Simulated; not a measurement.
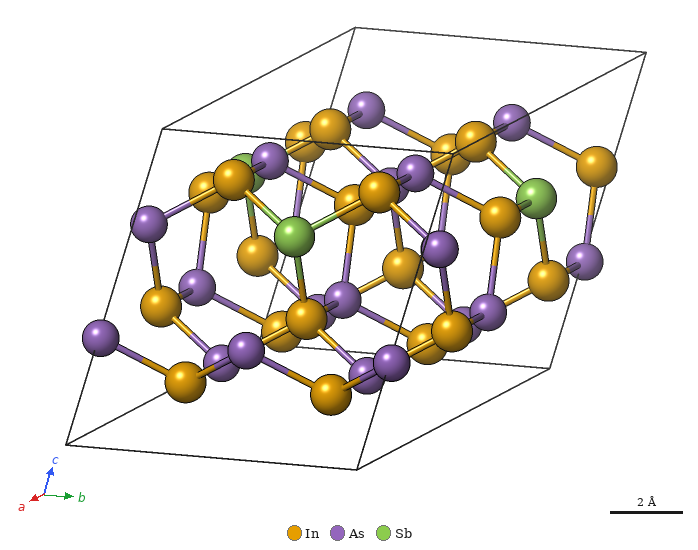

A ball-and-stick rendering, viewed slightly off an axis. One conventional unit cell is framed, with atoms on its boundary repeated.

The composition is In$_{8}$SbAs$_{7}$.

Question: How is As coordinated?

Answer: Four In in a tetrahedral arrangement at about 2.7 Å.

Question: In how many dimensions do the bonds extend?

Answer: The bonds build a three-dimensional framework.

The model was built from a structure listed in the Materials Project, with elements exchanged, so it need not be a known form of the compound. Earlier steps of the study may have refined or changed the cell and positions. It was set up as input for a calculation with the program.

Time and hardware: the PBE cell relaxation behind this was stopped at its time limit after 3.6 min of wall time on 2 threads of AMD EPYC 7R43 (Zen 3). Shared host; development build.
